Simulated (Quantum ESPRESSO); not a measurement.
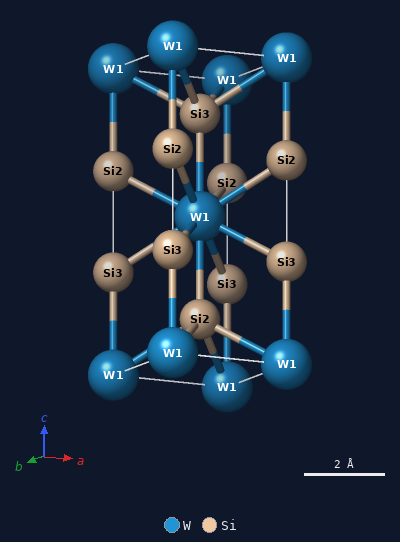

Fig. 1: The input geometry (ball-and-stick view of the cell 2 times as large as that of the calculation, set on its symmetry axes, seen at an oblique angle; atoms are numbered from 1 in the order of the input). An atom can appear more than once, as a periodic image.

Single-point calculation, with input and output: WSi2

The run: single-point calculation of WSi2 (I4/mmm, 3 atoms in the cell). Method and program: Kohn-Sham DFT of a periodic cell, PBE, SG15 PBE 1.2, no spin polarisation (Quantum ESPRESSO 7.5).

The structure derives from an entry of the Crystallography Open Database.

**What the program printed**
```
This program is part of the open-source Quantum ESPRESSO suite
     for quantum simulation of materials; please cite
         "P. Giannozzi et al., J. Phys.:Condens. Matter 21 395502 (2009);
         "P. Giannozzi et al., J. Phys.:Condens. Matter 29 465901 (2017);
         "P. Giannozzi et al., J. Chem. Phys. 152 154105 (2020);
          URL
     in publications or presentations arising from this work. More details at

     Message from routine setup:
     using ibrav=0 with symmetry is DISCOURAGED, use correct ibrav instead

     K-points division:     npool     =       2
     Subspace diagonalization in iterative solution of the eigenvalue problem:
     a serial algorithm will be used

     G-vector sticks info
     --------------------
     sticks:   dense  smooth     PW     G-vecs:    dense   smooth      PW
     Sum        1515    1515    447                24013    24013    3887

     Using Slab Decomposition

     bravais-lattice index     =            0
     lattice parameter (alat)  =       8.5542  a.u.
     unit-cell volume          =     272.8730 (a.u.)^3
     number of atoms/cell      =            3
     number of atomic types    =            2
     number of electrons       =        36.00
     number of Kohn-Sham states=           26
     kinetic-energy cutoff     =      75.0000  Ry
     charge density cutoff     =     300.0000  Ry
     scf convergence threshold =      6.0E-10
     mixing beta               =       0.5000
     number of iterations used =            8  plain     mixing
     Exchange-correlation= PBE
                           (   1   4   3   4   0   0   0)

     celldm(1)=   8.554239  celldm(2)=   0.000000  celldm(3)=   0.000000
     celldm(4)=   0.000000  celldm(5)=   0.000000  celldm(6)=   0.000000

     crystal axes: (cart. coord. in units of alat)
               a(1) = (  -0.354982   0.354982   0.864856 )
               a(2) = (   0.354982  -0.354982   0.864856 )
               a(3) = (   0.354982   0.354982  -0.864856 )

     reciprocal axes: (cart. coord. in units 2 pi/alat)
               b(1) = ( -0.000000  1.408522  0.578131 )
               b(2) = (  1.408522 -0.000000  0.578131 )
               b(3) = (  1.408522  1.408522  0.000000 )

     PseudoPot. # 1 for W  read from file:
     W_ONCV_PBE-1.2.upf
     Pseudo is Norm-conserving, Zval = 28.0
     Generated using ONCVPSP code by D. R. Hamann
     Using radial grid of  602 points,  8 beta functions with:
                l(1) =   0
                l(2) =   0
                l(3) =   1
                l(4) =   1
                l(5) =   2
                l(6) =   2
                l(7) =   3
                l(8) =   3

     PseudoPot. # 2 for Si read from file:
     Si_ONCV_PBE-1.2.upf
     Pseudo is Norm-conserving, Zval =  4.0
     Generated using ONCVPSP code by D. R. Hamann
     Using radial grid of  602 points,  4 beta functions with:
                l(1) =   0
                l(2) =   0
                l(3) =   1
                l(4) =   1

     atomic species   valence    mass     pseudopotential
     W                28.00   183.84000     W ( 1.00)
     Si                4.00    28.08500     Si( 1.00)

     16 Sym. Ops., with inversion, found

   Cartesian axes

     site n.     atom                  positions (alat units)
         1        W      tau(   1) = (   0.0000000   0.0000000   0.0000000  )
         2        Si     tau(   2) = (   0.0000000   0.0000000   1.1507771  )
         3        Si     tau(   3) = (  -0.0000000  -0.0000000   0.5789345  )

     number of k points=     6  Fermi-Dirac smearing, width (Ry)=  0.0037
                       cart. coord. in units 2pi/alat
        k(    1) = (   0.0000000   0.0000000   0.0000000), wk =   0.0740741
        k(    2) = (   0.4695074   0.4695074   0.0000000), wk =   0.2962963
        k(    3) = (   0.4695074  -0.0000000   0.1927104), wk =   0.5925926
        k(    4) = (   0.9390147   0.4695074   0.1927104), wk =   0.5925926
        k(    5) = (  -0.0000000  -0.0000000   0.3854207), wk =   0.1481481
        k(    6) = (  -0.0000000   0.9390147  -0.0000000), wk =   0.2962963

     Dense  grid:    24013 G-vectors     FFT dimensions: (  48,  48,  48)

     Initial potential from superposition of free atoms

     starting charge      35.8405, renormalised to      36.0000
     Starting wfcs are random

     Self-consistent Calculation

     iteration #  1     ecut=    75.00 Ry     beta= 0.50
     Davidson diagonalization with overlap
     ethr =  1.00E-02,  avg # of iterations =  9.5

     Threshold (ethr) on eigenvalues was too large:
     Diagonalizing with lowered threshold

     Davidson diagonalization with overlap
     ethr =  4.10E-04,  avg # of iterations =  2.0

     total energy              =    -559.73330498 Ry
     estimated scf accuracy    <       0.13285647 Ry

     iteration #  2     ecut=    75.00 Ry     beta= 0.50
     Davidson diagonalization with overlap
     ethr =  3.69E-04,  avg # of iterations =  2.0

     total energy              =    -559.75209597 Ry
     estimated scf accuracy    <       0.14493168 Ry

     iteration #  3     ecut=    75.00 Ry     beta= 0.50
     Davidson diagonalization with overlap
     ethr =  3.69E-04,  avg # of iterations =  2.0

     total energy              =    -559.77792185 Ry
     estimated scf accuracy    <       0.00625552 Ry

     iteration #  4     ecut=    75.00 Ry     beta= 0.50
     Davidson diagonalization with overlap
     ethr =  1.74E-05,  avg # of iterations =  4.0

     total energy              =    -559.77854793 Ry
     estimated scf accuracy    <       0.00030134 Ry

     iteration #  5     ecut=    75.00 Ry     beta= 0.50
     Davidson diagonalization with overlap
     ethr =  8.37E-07,  avg # of iterations =  5.2

     total energy              =    -559.77857434 Ry
     estimated scf accuracy    <       0.00002471 Ry

     iteration #  6     ecut=    75.00 Ry     beta= 0.50
     Davidson diagonalization with overlap
     ethr =  6.86E-08,  avg # of iterations =  2.0

     total energy              =    -559.77857903 Ry
     estimated scf accuracy    <       0.00000209 Ry

     iteration #  7     ecut=    75.00 Ry     beta= 0.50
     Davidson diagonalization with overlap
     ethr =  5.80E-09,  avg # of iterations =  2.0

     total energy              =    -559.77857933 Ry
     estimated scf accuracy    <       0.00000004 Ry

     iteration #  8     ecut=    75.00 Ry     beta= 0.50
     Davidson diagonalization with overlap
     ethr =  1.17E-10,  avg # of iterations =  2.8

     total energy              =    -559.77857934 Ry
     estimated scf accuracy    <          8.2E-10 Ry

     iteration #  9     ecut=    75.00 Ry     beta= 0.50
     Davidson diagonalization with overlap
     ethr =  2.28E-12,  avg # of iterations =  3.5

     End of self-consistent calculation

          k = 0.0000 0.0000 0.0000 (  3041 PWs)   bands (ev):

   -52.1161 -16.3811 -16.3811 -16.2919  -6.4463  -6.4463  -6.2641  -6.2271
    -6.2249  -6.2010  -6.2010   7.7312  14.9412  18.0560  18.4010  19.0015
    19.0015  22.3842  24.5635  24.7138  24.8455  24.8455  26.4435  27.5245
    27.5245  30.4301

          k = 0.4695 0.4695 0.0000 (  2976 PWs)   bands (ev):

   -52.1048 -16.5260 -16.5197 -16.2620  -6.4471  -6.4468  -6.2594  -6.2274
    -6.2240  -6.2031  -6.2026  10.8229  15.4127  15.5076  16.1979  18.6902
    19.3025  19.3785  23.5367  25.2218  25.3145  25.9404  26.2753  26.7847
    29.6289  33.3453

          k = 0.4695-0.0000 0.1927 (  2997 PWs)   bands (ev):

   -52.1104 -16.5439 -16.3661 -16.2795  -6.4508  -6.4426  -6.2618  -6.2261
    -6.2254  -6.2033  -6.2008   9.7263  13.9607  16.1928  17.3815  19.2842
    19.4110  20.6041  23.3665  24.3876  25.6424  26.4556  27.4273  28.9902
    30.5403  30.7501

          k = 0.9390 0.4695 0.1927 (  2989 PWs)   bands (ev):

   -52.1048 -16.5247 -16.5214 -16.2651  -6.4471  -6.4468  -6.2593  -6.2274
    -6.2240  -6.2030  -6.2028  11.7045  13.3513  16.0082  16.9016  18.5889
    19.2037  19.7928  22.3284  23.2849  25.7064  27.0079  27.8484  28.6294
    30.8449  32.1291

          k =-0.0000-0.0000 0.3854 (  2988 PWs)   bands (ev):

   -52.1160 -16.3821 -16.3821 -16.3045  -6.4463  -6.4463  -6.2640  -6.2269
    -6.2250  -6.2012  -6.2012   8.9403  12.1267  18.0027  19.4388  19.9908
    19.9908  22.5162  22.6223  22.6223  24.0149  26.7214  28.2377  29.2447
    29.2447  30.7761

          k =-0.0000 0.9390-0.0000 (  2994 PWs)   bands (ev):

   -52.1104 -16.5443 -16.3666 -16.2858  -6.4508  -6.4426  -6.2617  -6.2261
    -6.2253  -6.2035  -6.2009  11.1628  12.4801  14.3507  19.0308  19.3276
    19.6774  21.6484  22.9565  24.2777  24.4954  26.7700  27.2108  28.2297
    28.9299  33.0167

     the Fermi energy is    22.2980 ev

!    total energy              =    -559.77857934 Ry
     estimated scf accuracy    <          6.0E-11 Ry
     smearing contrib. (-TS)   =      -0.00157779 Ry
     internal energy E=F+TS    =    -559.77700155 Ry

     The total energy is F=E-TS. E is the sum of the following terms:
     one-electron contribution =    -276.11964446 Ry
     hartree contribution      =     167.15614071 Ry
     xc contribution           =     -47.81832877 Ry
     ewald contribution        =    -402.99516902 Ry

     convergence has been achieved in   9 iterations

     Forces acting on atoms (cartesian axes, Ry/au):

     atom    1 type  1   force =     0.00000000    0.00000000    0.00000000
     atom    2 type  2   force =     0.00000000    0.00000000    0.02033146
     atom    3 type  2   force =    -0.00000000   -0.00000000   -0.02033146

     Total force =     0.028753     Total SCF correction =     0.000002

     Computing stress (Cartesian axis) and pressure

          total   stress  (Ry/bohr**3)                   (kbar)     P=       67.06
   0.00037106  -0.00000000  -0.00000000           54.58       -0.00       -0.00
  -0.00000000   0.00037106  -0.00000000           -0.00       54.58       -0.00
  -0.00000000  -0.00000000   0.00062555           -0.00       -0.00       92.02

=------------------------------------------------------------------------------=
   JOB DONE.
=------------------------------------------------------------------------------=
```

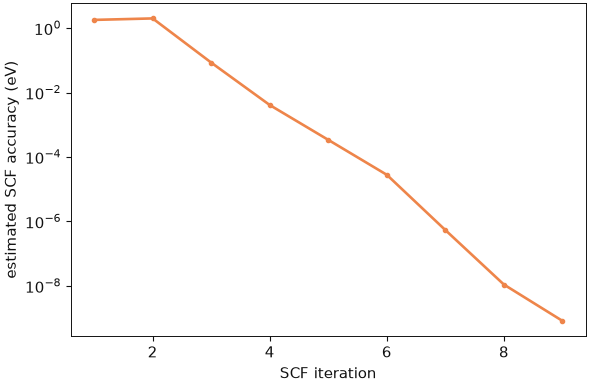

Fig. 2: Convergence of the self-consistent field: estimated SCF accuracy against the iteration. The field takes 9 iterations in all.

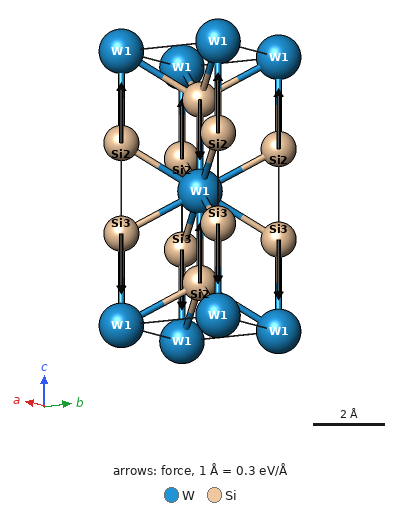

Fig. 3: Forces on the atoms as black arrows (ball-and-stick view of the cell 2 times as large as that of the calculation, set on its symmetry axes, seen at an oblique angle; atoms are numbered from 1 in the order of the input). The largest act on Si2, Si3 (0.52 eV/Å). 

The run was set up as follows.

**Input**
```
&CONTROL
  calculation = 'scf'
  prefix = 'pwscf'
  outdir = './tmp'
  pseudo_dir = './pseudo'
  tprnfor = .true.
  tstress = .true.
  disk_io = 'nowf'
/
&SYSTEM
  ibrav = 0
  nat = 3
  ntyp = 2
  ecutwfc = 75
  nbnd = 26
  occupations = 'smearing'
  smearing = 'fd'
  degauss = 0.00367493
/
&ELECTRONS
  conv_thr = 6d-10
  electron_maxstep = 120
  mixing_beta = 0.5
/
ATOMIC_SPECIES
W    183.8400 W_ONCV_PBE-1.2.upf
Si    28.0850 Si_ONCV_PBE-1.2.upf
CELL_PARAMETERS angstrom
  -1.6069000000    1.6069000000    3.9149500000
   1.6069000000   -1.6069000000    3.9149500000
   1.6069000000    1.6069000000   -3.9149500000
ATOMIC_POSITIONS crystal
W      0.0000000000    0.0000000000    0.0000000000
Si     0.6653000000    0.6653000000    0.0000000000
Si     0.3347000000    0.3347000000    0.0000000000
K_POINTS automatic
3 3 3 0 0 0
```

Run as:
```bash
OMP_NUM_THREADS=1 mpirun -n 2 pw.x -nk 2 -in pw.in > pw.out
```

**Summary**

```csv
quantity,value
outcome,converged
space group (tolerance 0.01 Å),I4/mmm (139)
electrons treated,36
free energy,−7616.1756 eV
Fermi energy,22.298 eV
gap on the k-point mesh,none (metallic)
pressure,6.71 GPa
largest force (length of the vector),0.523 eV/Å
hardware,"2 threads of Arm Neoverse V2, 24 GiB of memory available, shared host"
wall time,6.4 s (CPU time 13 s)
peak memory,0.14 GiB
```

**Remarks**

Points of doubt noted for this run: coarse mesh. Spin–orbit coupling is left out, which matters for W. The k-point mesh may be coarse for a cell of this size, so the results may not be converged.
